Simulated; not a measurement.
# CaGeN2: the cost of one run

Computed with an electronic-structure code (DFT PBEsol, scalar-relativistic, plane waves, PAW, unless a step's input says otherwise).

### Step 1. Starting point

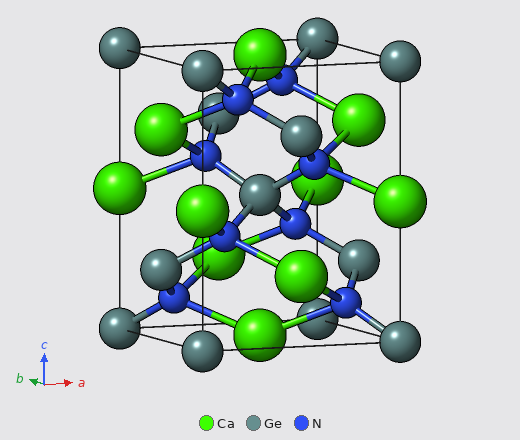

Start, viewed slightly off an axis; calcium green, germanium teal, nitrogen blue. Atoms on the faces are drawn again on the opposite ones. The cell drawn here is the conventional one.

As a file:

```xyz
8
Lattice="-2.7163 2.7163 3.5789 2.7163 -2.7163 3.5789 2.7163 2.7163 -3.5789" Properties=species:S:1:pos:R:3 pbc="T T T"
Ca    0.0000    0.0000    3.5789
Ca    2.7163    0.0000    1.7895
Ge    0.0000    2.7163    1.7895
Ge    0.0000    0.0000    0.0000
N     1.3582    0.9234   -0.8947
N     0.9234    4.0745    0.8947
N     1.3582    1.7929    2.6842
N     1.7929   -1.3582    4.4737
```

Source of the structure: the Materials Project (structure only).

### Step 2. A first look at the start

Contents of input.yaml:

```yaml
crystal:
  lattice:
    - [-2.7163160243, 2.7163160243, 3.5789423965]
    - [2.7163160243, -2.7163160243, 3.5789423965]
    - [2.7163160243, 2.7163160243, -3.5789423965]
  atoms:
    - { symbol: Ca, position: [0.5, 0.5, 0.0] }
    - { symbol: Ca, position: [0.25, 0.75, 0.5] }
    - { symbol: Ge, position: [0.75, 0.25, 0.5] }
    - { symbol: Ge, position: [0.0, 0.0, 0.0] }
    - { symbol: "N", position: [0.04497436, 0.125, 0.41997436] }
    - { symbol: "N", position: [0.875, 0.29497436, 0.91997436] }
    - { symbol: "N", position: [0.70502564, 0.625, 0.58002564] }
    - { symbol: "N", position: [0.375, 0.95502564, 0.08002564] }
basis:
  ecutwfc: 420
kpoints:
  mp_grid: { grid: [6, 6, 6] }
hamiltonian:
  xc: pbesol
scf:
  occupations: { method: gaussian, width: 0.1 }
output:
  forces: true
  stress: true
  eigenvalues: true
```

On the command line:

```bash
$ dft run input.yaml --threads 4 --pin off --max-ram 5120MiB --backend cpu --events-out ev --progress --plain --runs-dir out
```

What time and memory should one allow on 4 threads of Intel Xeon 6975P-C (Granite Rapids), shared host?

About 2.2 s, with a peak of 0.48 GiB.
